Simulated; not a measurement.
The coordinates of a crystal:

```
CELL_PARAMETERS angstrom
4.26407 0.00000 0.00000
-2.13203 3.69279 0.00000
0.00000 0.00000 6.89409
ATOMIC_POSITIONS crystal
Li 0.66667 0.33333 0.87688
Li 0.33333 0.66667 0.37688
Br 0.66667 0.33333 0.49812
Br 0.33333 0.66667 0.99812
```

Question: Summarise the structure in words.

Answer: The stoichiometry is LiBr. The lattice is primitive hexagonal and the space group P6_3mc (No. 186). It belongs to the family called wurtzite. One cell contains 2 Li, 2 Br, 4 atoms in all. The polyhedra are LiBr4 tetrahedra; they share corners. Around each Li lie four Br in a tetrahedral arrangement at 2.60 to 2.61 Å. Each Br atom is coordinated by four Li in a tetrahedral arrangement at 2.60 to 2.61 Å. The bonds build a three-dimensional framework.

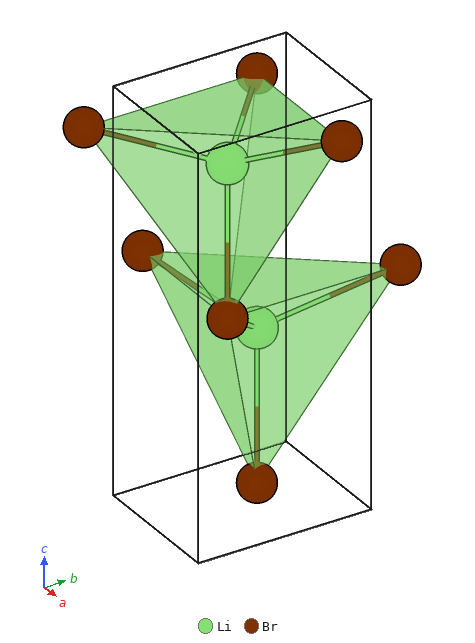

A polyhedral rendering, viewed slightly off an axis. Thin lines show the conventional unit cell, with boundary atoms drawn in all their periodic places. A few atoms beyond the faces are included.

Origin of the cell: a structure listed in the Materials Project. The cell was then strained or its atoms displaced on purpose. It was run through an electronic-structure code as a DFT input.

Cost: the PBEsol single point behind this (4 atoms in its input) took 3 s of wall time on one thread (processor not recorded). The program was a development build.
